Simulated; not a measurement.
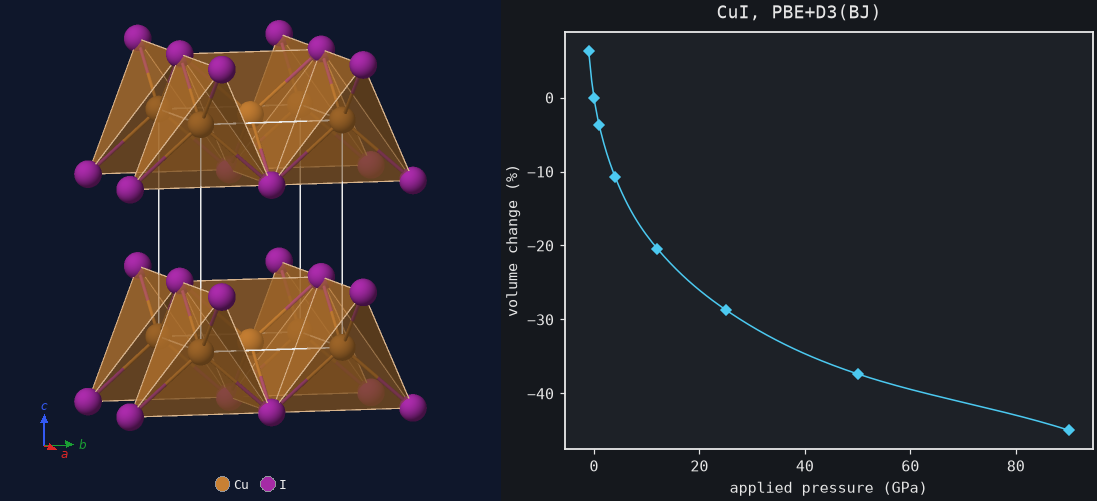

Figure. Volume change against applied pressure for CuI, space group P4/nmm (No. 129). The conventional cell is drawn beside the plot.

The volume change falls from 6.32 % at applied pressure −1 GPa to −44.96 % at 90 GPa.

Calculation: volume, enthalpy and cell of a crystal along a series of hydrostatic pressures at zero temperature, keeping its symmetry; changes are against the given cell; the k mesh follows the cell and the gap; plane waves with PAW datasets, Γ-centred k mesh. Level: PBE with D3(BJ), no spin polarisation.

```json
{"setting": "wave cutoff", "value": "420 eV"}
{"setting": "occupations", "value": "Gaussian"}
{"setting": "k mesh at zero pressure", "value": "8×8×6"}
{"setting": "smearing width at zero pressure", "value": "0.02 eV"}
```

The given structure:
```yaml
crystal:
  lattice:
    - [4.01848, 0.00000, 0.00000]
    - [0.00000, 4.01848, 0.00000]
    - [0.00000, 0.00000, 6.23120]
  atoms:
    - { symbol: Cu, position: [0.50000, 0.50000, 0.00000] }
    - { symbol: Cu, position: [0.00000, 0.00000, 0.00000] }
    - { symbol: I, position: [0.50000, 0.00000, 0.27613] }
    - { symbol: I, position: [0.00000, 0.50000, 0.72387] }
```

Limits of the calculation: a crossing between the sampled k points may be missed; far from the equilibrium volume; narrow smearing for a metal.

One of the inputs:
```
crystal:
  lattice:
    - [3.8105621022, 0.0, 0.0]
    - [0.0, 3.8105621022, 0.0]
    - [0.0, 0.0, 5.7130167635]
  atoms:
    - { symbol: Cu, position: [0.5, 0.5, 0.0] }
    - { symbol: Cu, position: [0.0, 0.0, 0.0] }
    - { symbol: I, position: [0.5, 0.0, 0.2942593874] }
    - { symbol: I, position: [0.0, 0.5, 0.7057406126] }
basis:
  ecutwfc: 420
kpoints:
  mp_grid: { grid: [8, 8, 6] }
hamiltonian:
  xc: pbe
  dispersion: d3bj
scf:
  occupations: { method: gaussian, width: 0.02 }
output:
  forces: true
  stress: true
  eigenvalues: true
relax:
  adjacent_minimum: "off"
  f_tol: 0.008
  max_steps: 50
  cell: { stress_tol: 0.08, p_target: 12.0 }
```

Command:
```bash
dft run input.yaml --threads 1 --pin off --max-ram 2560MiB --backend cpu --events-out ev --progress --plain --runs-dir out
```

Timing: 8 timed runs behind this (inputs of 4 atoms) took 38 s to 3.6 min of wall time each (median 3.2 min), on one thread of Arm Neoverse N1 or Arm Neoverse V2. Among them: PBE+D3(BJ) cell relaxation, 38 s. The hosts were shared, and the program was a development build.
